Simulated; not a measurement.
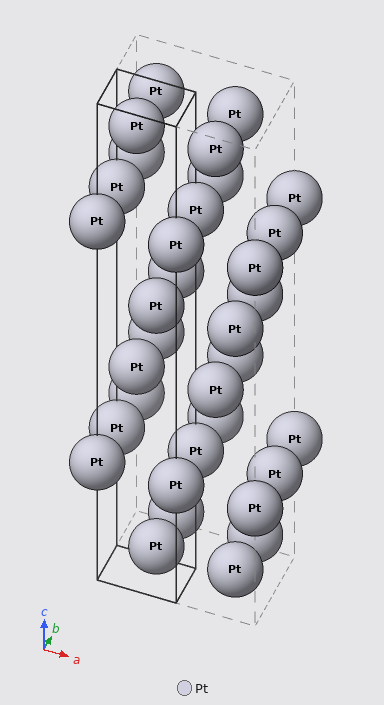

This spheres-only model is shown from a general direction. A block of 2×2×1 cells is shown, with one conventional unit cell in solid outline.

Pt, space group P-3m1 (No. 164), a = 2.81 Å, b = 2.81 Å, c = 13.60 Å, α = 90.00°, β = 90.00°, γ = 120.00°.

Run with an electronic-structure code, DFT PBE, scalar-relativistic, plane waves, PAW and these settings: E_cut = 420 eV, k-points about 0.11 Å⁻¹ apart, Gaussian smearing of 0.15 eV, no spin polarisation.

Question: How large a gap does the method give, if there is one?

Answer: No gap: in this calculation bands cross the Fermi level.

Question: Under what pressure is the structure?

Answer: The computed pressure is 3.4 GPa (compressed: it would expand).

It goes back to a measured structure from the Crystallography Open Database. The crystal was then opened or pressed together across a cut. It went into a calculation with the program.

At this level of theory the run's own cell isn't at rest (force components up to 0.7 eV/Å), so its distances can differ from those at equilibrium, the more so the softer the solid.

Run time: the PBE single point behind this (6 atoms in its input) took 40 s (wall time) on 2 threads of Arm Neoverse V2, with a peak memory of 1.2 GiB. The command was `dft run input.yaml --threads 2 --pin off --max-ram 5120MiB --backend cpu --events-out ev --progress --plain --runs-dir out`. The host was shared, so the time is rough. The program was a development build.
